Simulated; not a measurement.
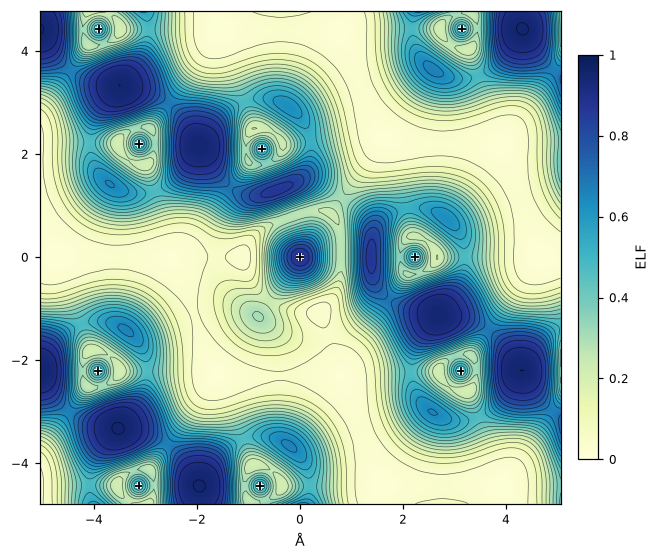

The ELF on a plane through atoms (crosses mark nuclei in the plane).

These are results of an electronic-structure code, DFT PBEsol, scalar-relativistic, plane waves, PAW, not measurements.

Candidates:
A. FeSi31 (cell with a defect), a = 9.41 Å, b = 9.41 Å, c = 9.41 Å, α = 109.47°, β = 109.47°, γ = 109.47°. The program warned that a starting moment wasn't kept; spin-polarised, but the moments vanished.
B. Nb2O5, a = 12.87 Å, b = 3.82 Å, c = 3.90 Å, α = 90.00°, β = 90.65°, γ = 90.00°. Space group C2/m; a structure from a database of computed crystals, not necessarily the ambient phase; changed on purpose from its base cell (strain along c alone, the other axes held, atoms relaxed: -1.5 %); computed pressure about 2 GPa in this cell.
C. TaN, a = 5.18 Å, b = 5.18 Å, c = 2.90 Å, α = 90.00°, β = 90.00°, γ = 120.00°. Space group P-62m.

> Which system is this?

Candidate A: FeSi31 on the (010) plane of the calculation cell, which holds Fe and Si. Fe–Si (2.24 Å): the ELF peaks at about 0.85 between the atoms. Si–Si (2.38 Å): the ELF peaks at about 0.95 between the atoms (a shared electron pair).

Wall times: PBEsol relaxation (2 runs, 7 to 32 atoms), 86 s to 1.8 min each on 2 to 4 threads of Arm Neoverse V2; PBEsol cell relaxation (6 atoms), 6.9 min on one thread of Arm Neoverse N1. This isn't a like-for-like benchmark. The hosts were shared, so the times are rough. The program was a development build.
